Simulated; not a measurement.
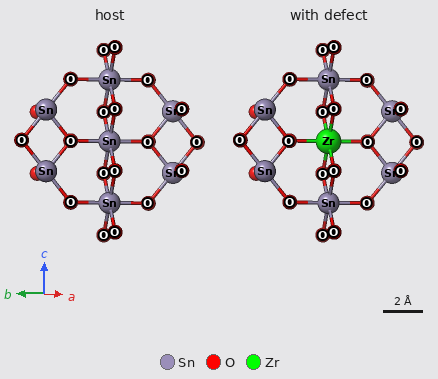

Left: perfect SnO₂. Right: the same region with one point defect, after relaxing the atoms in a supercell of 48 sites. Style: ball-and-stick. Shown: the atoms within 5.4 Å of one point, in a slice 5.0 Å thick across the line of sight, from a free direction.

The calculation used an electronic-structure code, DFT PBE, scalar-relativistic, plane waves, PAW. (plane-wave cutoff 420 eV; k-point mesh 2 × 2 × 2; occupations gaussian; smearing width 0.01 eV; mesh shifted by (0.5, 0.5, 0.5); collinear spin) The cell is small and the k-mesh coarse, so the numbers are rough. A uniform background neutralises the charged cell. The axes drawn are those of the host's conventional cell.

### What kind of defect was made?

A tin atom is replaced by zirconium.

The charge state of the cell is −1.

### How does the lattice respond?

In the host the Sn atom has 6 O at 2.09 Å; the Zr atom ends with 6 O at 2.10 Å.

Wall times with 48 atoms in the input, where recorded: PBE single point, 14 s; PBE relaxation, 3.1 min. They ran on 4 threads of Arm Neoverse V1. This isn't a like-for-like benchmark. The machines were shared, and the program was a development build.
